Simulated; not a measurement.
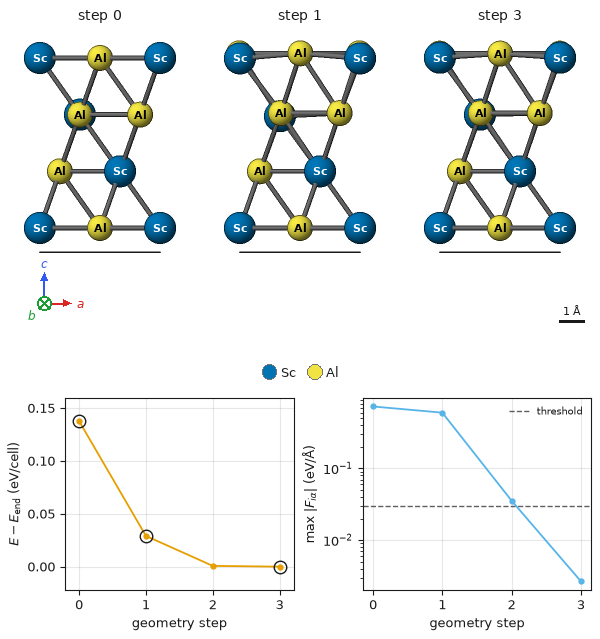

Frames of a constrained relaxation of a slab of composition ScAl3 (cut from the Pm-3m phase), marked on the history of the run. Style: ball-and-stick. Shown: the cell of the calculation, outlined in the plane, without the vacuum (origin shifted), along the b axis.

Case: clean slab, lower half held. The slab is the (1 1 1) face of ScAl3. 8 atoms are held fixed.

Theory: DFT PBE+D3(BJ), scalar-relativistic, plane waves, PAW. Settings: plane-wave cutoff 420 eV; k-point mesh 6 × 6 × 1; occupations gaussian; smearing width 0.1 eV; no spin polarisation; dipole correction; atoms relaxed in a fixed cell; force threshold 0.03 eV/Å; at most 70 steps.

Describe the path.

The largest moves, 0.18 Å, are those of Al atoms. By element the largest moves are Al 0.18 Å, Sc 0.01 Å. The cell doesn't change. Among the contacts that change: Al–Sc 2.863 → 3.022 Å, Al–Al 2.863 → 2.948 Å, Al–Al 2.863 → 2.809 Å, Al–Al 2.863 → 2.917 Å. The energy falls by 0.138 eV per cell of the calculation in 3 geometry steps. Largest force component left free by the constraints: 0.73 eV/Å at the start, 0.0027 eV/Å at the end. From step 0 to 1: Al atoms move most (0.19 Å), energy −0.109 eV per cell of the calculation. From step 1 to 3: a Sc atom moves most (0.06 Å), energy −29.1 meV per cell of the calculation.

```tsv
step	E − E(0), meV/atom	largest force component, eV/Å
0	0.00	0.7328
1	-6.79	0.6009
2	-8.56	0.0355
3	-8.61	0.0027
```

The PBE+D3(BJ) relaxation behind this (16 atoms in its input) took 85 s on 2 threads of Intel Xeon at 2.5 GHz (Skylake/Cascade Lake), with a peak memory of 0.95 GiB. Command: `dft run input.yaml --threads 2 --pin off --max-ram 5120MiB --backend cpu --events-out ev --progress --plain --runs-dir out`. The host was shared, and the program was a development build.
